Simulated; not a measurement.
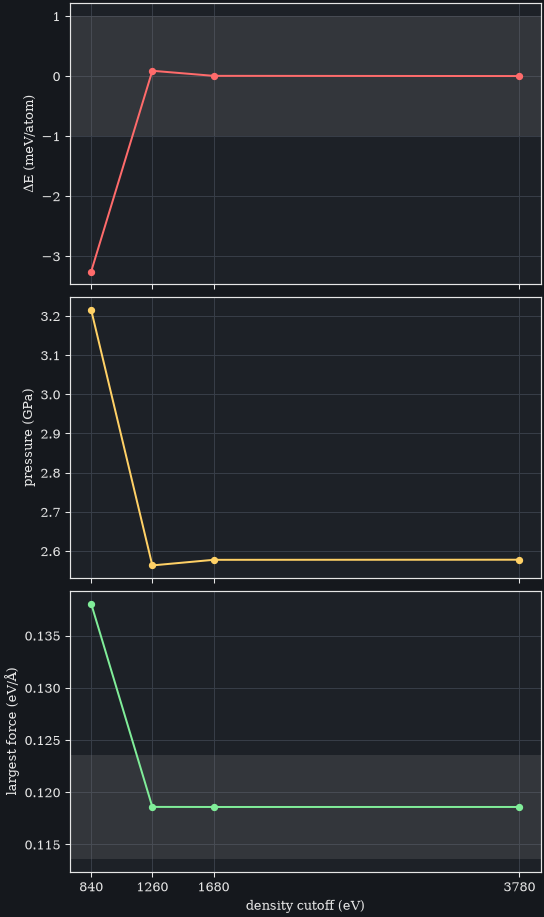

Convergence test: the density cutoff is varied and all else is held.
System: Ti$_{4}$O$_{5}$ (I4/m, 9 atoms in the cell).
Method: DFT PBE, scalar-relativistic, plane waves, PAW; cutoff 420 eV, 10×10×10 k-mesh, Gaussian smearing of 0.1 eV.
ΔE is the free energy less its value at the largest setting, 3780 eV.
Dashed lines or grey bands mark the tolerance: 1 meV/atom and 0.005 eV/Å.
The atoms sit off their equilibrium sites.

### From which setting is the free energy converged to 1 meV/atom?

The free energy is within 1 meV/atom of the largest setting's value from 1260 eV on. It is off by −3.3 meV/atom at 840 eV.

### And the pressure, to 0.1 GPa?

The pressure is within 0.1 GPa of the largest setting's value from 1260 eV on. It is 3.22 GPa at 840 eV and 2.58 GPa at 3780 eV.

### And the largest force, to 0.005 eV/Å?

The largest force is within 0.005 eV/Å of the largest setting's value from 1260 eV on. It is 0.138 eV/Å at 840 eV and 0.119 eV/Å at 3780 eV.

Run times: 4 timed runs behind this (PBE single point; inputs of 9 atoms) took 20 to 75 s of wall time each, on 2 threads of Intel Xeon at 2.5 GHz (Skylake/Cascade Lake) or Intel Xeon at 2.7 GHz. The hosts were shared, and the program was a development build.
